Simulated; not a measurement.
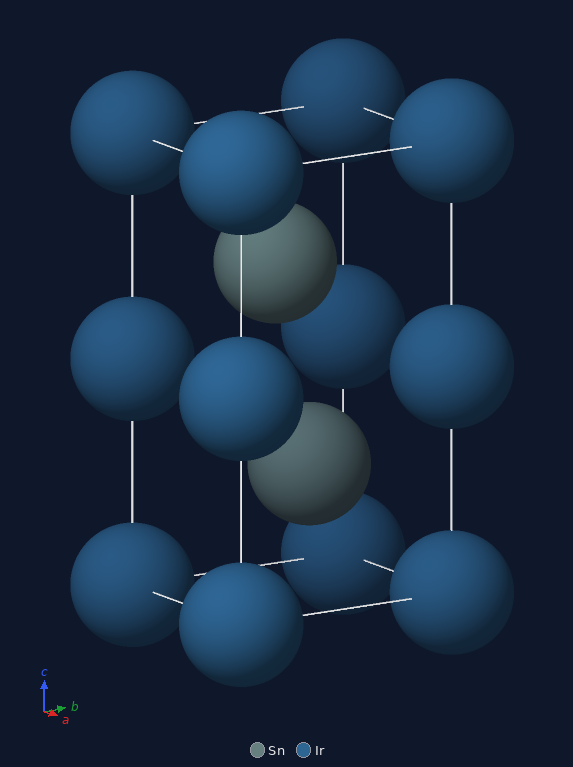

Crystal structure, spheres-only style, seen slightly off an axis. Thin lines show the conventional unit cell, with boundary atoms drawn in all their periodic places.

SnIr, nickel arsenide (NiAs) type, space group P6_3/mmc (No. 194), a = 4.033 Å, b = 4.033 Å, c = 5.660 Å, α = 90.00°, β = 90.00°, γ = 120.00°. Provenance: a structure as deposited in the Crystallography Open Database. Earlier steps of the study may have refined or changed the cell and positions. It was run through an electronic-structure code as a DFT input.

This one geometry was computed with an electronic-structure code (DFT, plane waves, PAW) at three levels of theory: LDA, r2SCAN and PBE.

**Which level gives the highest pressure at this volume, and what does that say about its equilibrium volume?**

Highest: PBE (0.0 GPa), which points to the largest equilibrium volume. Lowest, with the smallest volume: LDA (-9.3 GPa). Levels within 0.5 GPa of each other can't be told apart.

**How does the band gap change with the level of theory?**

All levels give a metal.

**Collect the results in a table.**

| level | cutoff (eV) | k-mesh of the run's cell | gap (eV) | pressure (GPa) |
| --- | --- | --- | --- | --- |
| LDA | 420 | 12×12×8 | metal | -9.3 |
| r2SCAN | 500 | 12×12×8 | metal | -4.1 |
| PBE | 420 | 12×12×8 | metal | 0.0 |

Gaps are taken on the k-mesh or band path of each run.

Wall times with 4 atoms in the input: PBE single point, 60 s; LDA single point, 60 s; r2SCAN single point, 1.9 min. They ran on one thread of Arm Neoverse V2. Launch command: `dft run input.yaml --threads 1 --pin off --max-ram 2560MiB --backend cpu --events-out ev --progress --plain --runs-dir out`. This isn't a like-for-like benchmark. The hosts were shared with other jobs. The program was a development build.
